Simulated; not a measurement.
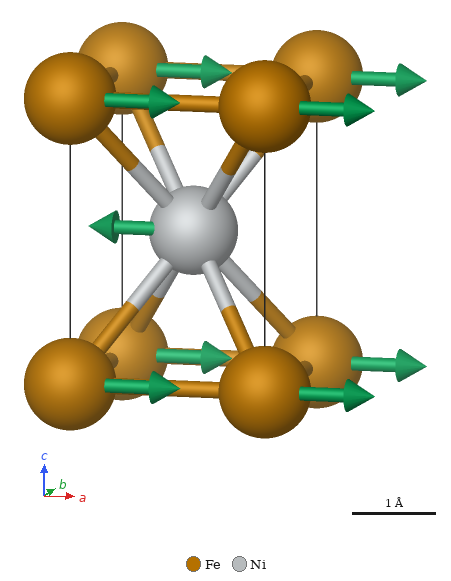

Phonons of crystalline FeNi at 0.98 times its rest volume, space group P4/mmm (No. 123), at the zone centre. The optical levels lie at 221 (×2), 312 cm⁻¹. One mode is drawn. The green arrows give the relative displacements of the atoms. Style: ball-and-stick. Shown: the cell of the calculation, slightly off an axis.

Theory: DFT PBEsol, scalar-relativistic, plane waves, PAW. Settings: plane-wave cutoff 420 eV; k-point mesh 16 × 16 × 12; occupations gaussian; smearing width 0.2 eV; collinear spin.

The frequencies depend somewhat on the k-mesh and the smearing.

> Which of these frequencies is the drawn mode's?

The level at 221 cm⁻¹. This is the E_u mode (doubly degenerate; one member of the set is drawn), the lowest optical level, infrared-active by symmetry. The Fe sublattice moves against the Ni sublattice, along a; the kinetic energy is shared as Fe 51 %, Ni 49 %. In this calculation the crystal has no gap, so free carriers would screen its infrared response.

Timing: the PBEsol phonon run behind this took 4.6 min of wall time on one thread of Arm Neoverse V2, with a peak memory of 1.6 GiB. The command was `dft run input.yaml --threads 1 --pin off --max-ram 3072MiB --backend cpu --events-out ev --progress --plain --runs-dir out`. The host was shared, so the time is rough. The program was a development build.
